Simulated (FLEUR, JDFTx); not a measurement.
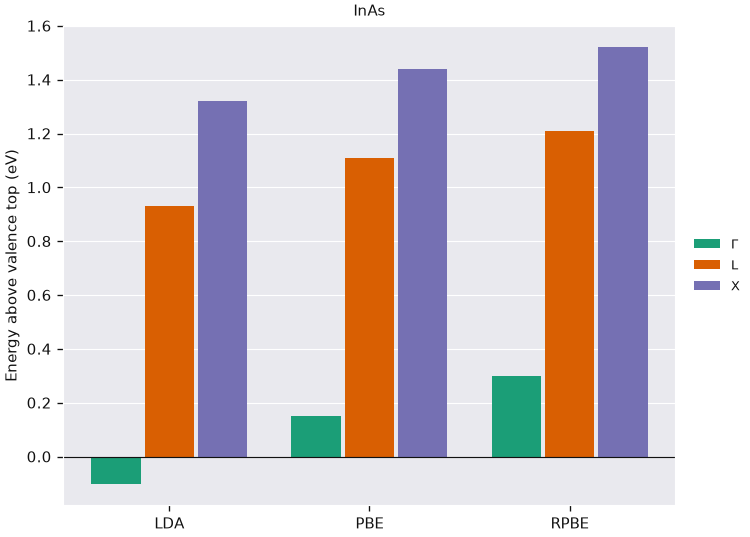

Lowest conduction level at each named k point, counted from the valence-band top at Γ, by several methods on one cell of zincblende InAs, space group F-43m (No. 216), 2 atoms in the primitive cell, volume scaled by a factor 0.94; cubic a = 5.913 Å. All runs are without spin-orbit coupling and carry no moments. A negative value at Γ means that the s-like level, then filled, lies under the p-like triplet: the bands are inverted and there is no gap.

```
method  program  Γ (eV)  L (eV)  X (eV)
   LDA    FLEUR   −0.10    0.93    1.32
   PBE    FLEUR    0.15    1.11    1.44
  RPBE    JDFTx    0.30    1.21    1.52
```

Question: One method is left out: SCAN. Predict its row. It was run as: SCAN, all-electron, 8×8×8 k mesh, Fermi-Dirac smearing of 0.05 eV (FLEUR MaX-R8.1 (later development tree)).

Answer: SCAN gives 0.40 eV at Γ, 1.35 eV at L and 1.64 eV at X, which is +0.25 eV from PBE at Γ.

Question: Which methods leave a gap at Γ?

Answer: PBE (0.15 eV), RPBE (0.30 eV) and SCAN (0.40 eV); under LDA the bands are inverted and the gap is closed.

Question: Does SCAN shift these levels rigidly from PBE?

Answer: The shifts are +0.25 eV at Γ, +0.24 eV at L and +0.20 eV at X, and at points that aren't plotted +0.23 eV (K) and +0.29 eV (W): over the named points that both runs hold, a spread of 0.09 eV on a mean of 0.24 eV, so one shift describes them only roughly.

Settings. LDA: all-electron, 8×8×8 k mesh, Fermi-Dirac smearing of 0.05 eV (FLEUR). PBE: all-electron, 8×8×8 k mesh, Fermi-Dirac smearing of 0.05 eV (FLEUR). RPBE: PseudoDojo-SR-PBE-0.5-standard, 8×8×8 k mesh, 1143 eV cutoff, Fermi-Dirac smearing of 0.05 eV (JDFTx 1.7.0 (patched build)).

These are four of the 15 methods that were run on this cell. The runs come from different programs, which adds differences of its own. Spin-orbit coupling is left out, which matters for In and As. LDA, GGA and most meta-GGA functionals understate gaps. RPBE: the potentials were made for another functional. SCAN: the meta-GGA is that of a development version, with a GGA for the radial functions and cores and without core tails. Measured InAs has a positive gap at its own volume; LDA close it.

Wall time of the runs with 2 atoms in the input: PBE equation of state in FLEUR, 50 s; SCAN equation of state in FLEUR, 2.5 min; LDA equation of state in FLEUR, 3.5 min. They ran on one thread of various Arm Neoverse and Intel Xeon processors. Each time covers all that its run computed. The hosts were shared, so the times are rough.
